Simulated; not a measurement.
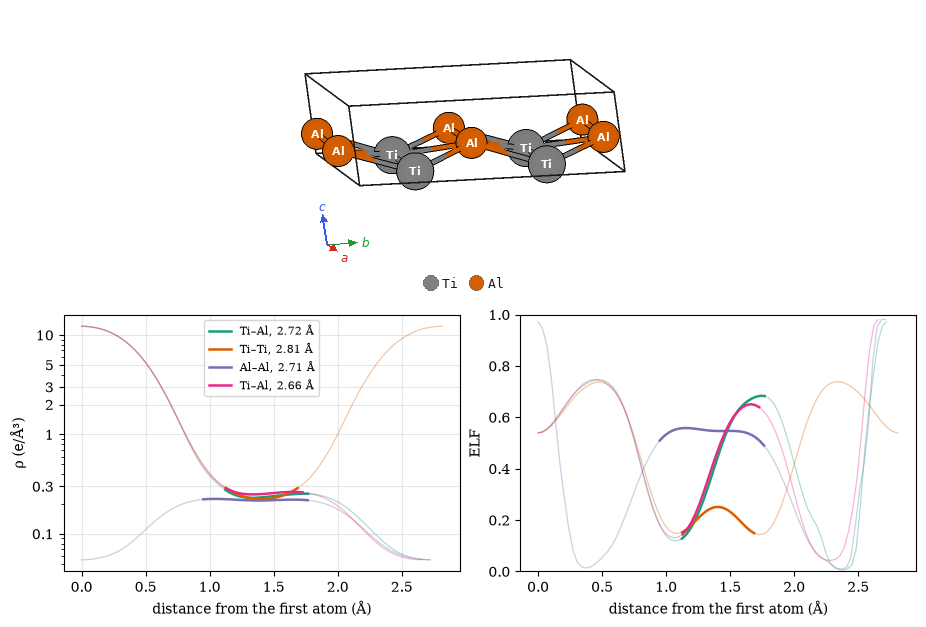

The picture shows: TiAl. Valence electron density and ELF along straight lines between neighbouring atoms. Thin, pale parts lie inside the atomic spheres. The structure is drawn too.

Space group Cm; a point of a scan over the structure, not its minimum; a cell that goes back to a database of computed crystals (as listed there, or changed since), not necessarily the ambient phase; not relaxed (largest force 1.0 eV/Å); computed without spin polarisation; PAW files of the earlier set (soft_1).

The calculation used an electronic-structure code, DFT LDA, scalar-relativistic, plane waves, PAW.

The density is the valence pseudo-density of a PAW calculation; it isn't the true density close to the nuclei.

```xyz
8
Lattice="-2.8120 4.8705 0.0000 0.0000 0.0000 9.1801 2.8120 0.0000 0.0000" Properties=species:S:1:pos:R:3 pbc="T T T"
Ti   -2.0132    3.6529    6.8665
Ti   -0.6072    1.2176    2.2765
Ti   -0.6072    1.2176    6.9036
Ti   -2.0132    3.6529    2.3136
Al    0.5330    0.3494    4.5900
Al   -0.8730    2.7846    0.0000
Al   -0.8730    2.8976    4.5900
Al    0.5330    0.4624    0.0000
```

**Compare the contacts.**

Ti–Al (2.72 Å): ρ at the midpoint is about 0.23 e/Å³; the ELF is about 0.40 at the midpoint.
Ti–Ti (2.81 Å): the density is about 0.22 e/Å³ at the midpoint; the ELF is about 0.25 at the midpoint; no localised pair shows between them.
Al–Al (2.71 Å): the density is about 0.22 e/Å³ at the midpoint; the ELF is about 0.55 at the midpoint.
Ti–Al (2.66 Å): ρ is about 0.25 e/Å³ halfway; the ELF is about 0.35 at the midpoint.

Run time: the LDA single point behind this (4 atoms in its input) took 3.2 min of wall time on 2 threads of Arm Neoverse N1, with a peak memory of 1.6 GiB. Command: `dft run input.yaml --threads 2 --pin off --max-ram 4096MiB --backend cpu --events-out ev --progress --plain --runs-dir out`. The host was shared with other jobs. The program was a development build.
